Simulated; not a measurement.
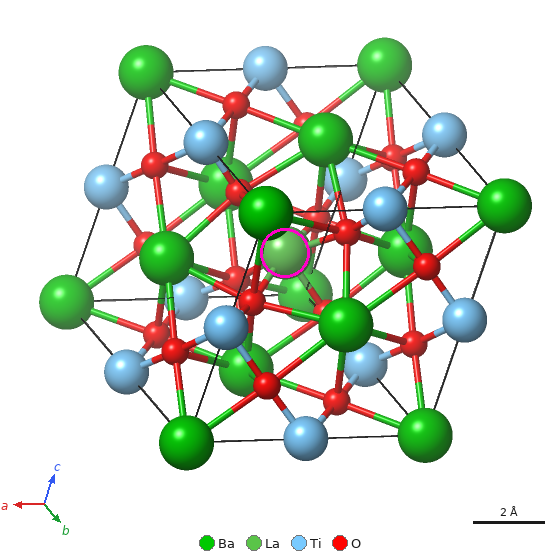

The figure gives a ball-and-stick picture of the atoms, viewed from a general direction. Lines trace the edges of the supercell. The host is BaTiO3, in a cell of 20 sites, and the cell is neutral. A ring marks the defect's site.

What imperfection does the supercell contain?

Answer. Lanthanum on a titanium site (a substitutional impurity). It is bonded to six O in a distorted octahedral arrangement at about 2.1 to 2.2 Å.

The atoms were relaxed in the host's cell with DFT PBEsol+U, scalar-relativistic, plane waves, PAW.

The PBEsol+U relaxation behind this (20 atoms in its input) needed 83 s (wall time) on 8 threads of Arm Neoverse V1, with a peak memory of 1.4 GiB. The machine was shared, and the program was a development build.
